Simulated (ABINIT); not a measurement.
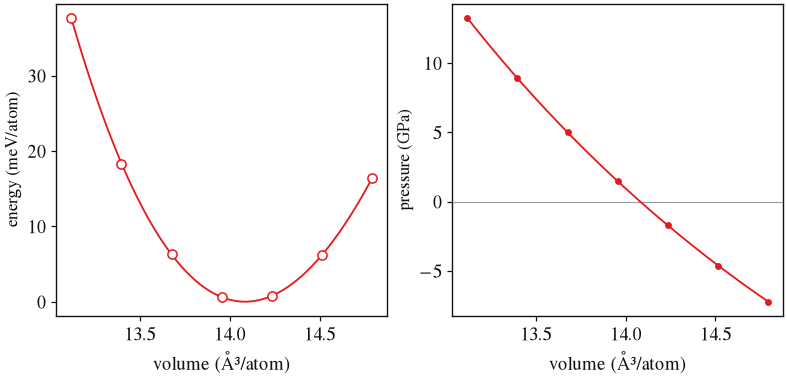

Energy and pressure against volume for Ti₃AlN, space group Pm-3m (No. 221).

A third-order Birch–Murnaghan fit gives V0 = 14.09 Å³/atom, B0 = 161 GPa and B′ = 4.1. The energy is 37.65 meV/atom at volume 13.12 Å³/atom and 16.46 meV/atom at 14.79 Å³/atom; the lowest computed point is at volume 13.96 Å³/atom (0.61 meV/atom). The pressure falls from 13.25 GPa at volume 13.12 Å³/atom to −7.23 GPa at 14.79 Å³/atom, and changes sign near 14.08 Å³/atom.

How it was computed, with ABINIT 10.8.3: plane-wave DFT, no spin polarisation; energies at scaled volumes of the given cell, shape and fractions fixed, counted from the fit's minimum, third-order Birch-Murnaghan fit. Level: PBE.

k mesh 7×7×7; occupations Fermi–Dirac; smearing width 0.05 eV; potentials JTH PAW PBE v2.0; wave cutoff 707.5 eV; program settings ecut fine grid 1306.15 eV.

Cell as given: a = 4.117 Å, b = 4.117 Å, c = 4.117 Å, α = 90.00°, β = 90.00°, γ = 90.00°; 5 atoms.

Note: pressures at fixed basis lie under the slope of the energies.

The PBE equation of state behind this (5 atoms in its input) took 6.5 min of wall time on one thread of Arm Neoverse V2. Launch command: `abinit run.abi > log 2>&1`. The host was shared with other jobs, which can slow a run.
